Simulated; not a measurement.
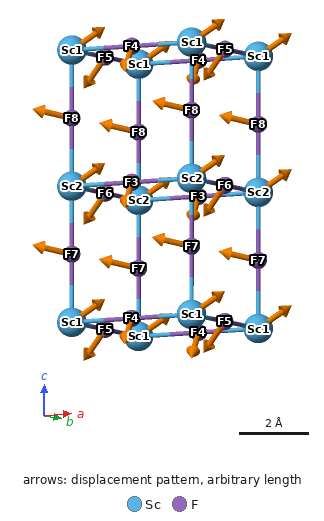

Phonons of crystalline ScF$_{3}$, at the zone centre of a doubled cell. The levels lie at 60 (×2), 129, 130 (×2), 137, 165 (×2), 171 (×2), 172, 192 (×3), 443, 445 (×2), 447 (×3), 578 cm⁻¹. One mode is drawn. The orange arrows are the displacements of the atoms (eigenvector over the root of the mass), of arbitrary overall length and sign. Style: ball-and-stick. Shown: the cell of the calculation, from a free direction.

Method: DFT PBEsol, scalar-relativistic, plane waves, PAW. Settings: plane-wave cutoff 420 eV; k-point mesh 6 × 6 × 4; occupations gaussian; smearing width 0.05 eV; no spin polarisation.

Frequencies are those without the non-analytic (LO–TO) term.

**Which of these frequencies is the drawn mode's?**

The level at 192 cm⁻¹. This is a triply degenerate mode (one member of the set is drawn), level 8 of 12, counted from below (the three translations aside). It mainly bends the F–Sc bonds; the kinetic energy is shared as F 62 %, Sc 38 %. It repeats in both halves of the doubled cell: it is a zone-centre mode of the crystal.

Cost: the PBEsol phonon run behind this took 1.8 min on 2 threads of Intel Xeon 6975P-C (Granite Rapids), with a peak memory of 0.67 GiB. Launch command: `dft run input.yaml --threads 2 --pin off --max-ram 5120MiB --backend cpu --events-out ev --progress --plain --runs-dir out`. The host was shared with other jobs. The program was a development build.
